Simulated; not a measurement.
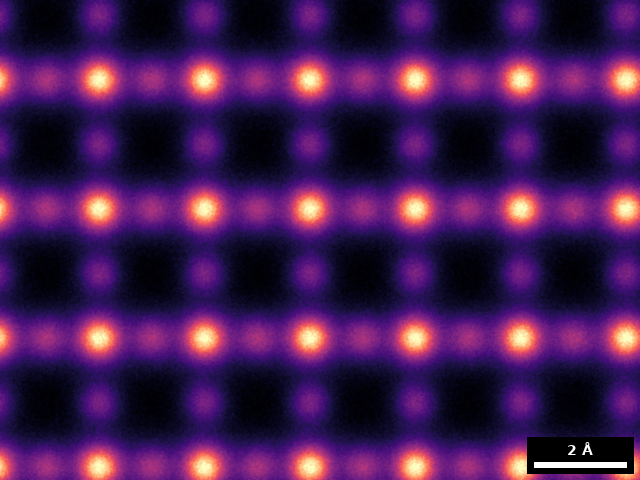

iDPC-like image of BaTiO3 (Pm-3m, No. 221). Simulated as the projected potential of neutral atoms (B = 0.5 Å²) blurred by a 0.50 Å probe, the thin-sample limit of integrated differential phase contrast. Shot noise was added. Structure: coordinates from a relaxation with the program, DFT, PAW plane waves, r2scan.

```cif
data_structure
_symmetry_space_group_name_H-M 'P 1'
_symmetry_Int_Tables_number 1
_cell_length_a 3.9940
_cell_length_b 3.9940
_cell_length_c 3.9940
_cell_angle_alpha 90.000
_cell_angle_beta 90.000
_cell_angle_gamma 90.000
_cell_volume 63.71
loop_
_atom_site_label
_atom_site_type_symbol
_atom_site_fract_x
_atom_site_fract_y
_atom_site_fract_z
_atom_site_occupancy
Ba1 Ba 0.50000 0.50000 0.50000 1
Ti1 Ti 0.00000 0.00000 0.00000 1
O1 O 0.50000 0.00000 0.00000 1
O2 O 0.00000 0.50000 0.00000 1
O3 O 0.00000 0.00000 0.50000 1
```

**Along which zone axis is the crystal seen: [211], [210], [110] or [001]? (Directions equivalent by symmetry count as one.)**

[211]. The projected cells are 2.31 × 2.82 Å, 90° for [211]; 1.79 × 3.99 Å, 90° for [210]; 2.82 × 3.99 Å, 90° for [110]; 3.99 × 3.99 Å, 90° for [001], and the image repeats as the [211] one does.

Cost: the run behind this (10 atoms in its input) took 87 s (wall time) on 2 threads of Arm Neoverse V1. Command: `dft run input.yaml --threads 2 --pin off --max-ram 4096MiB --backend cpu --events-out ev --progress --plain --runs-dir out`. The host was shared, and the program was a development build.
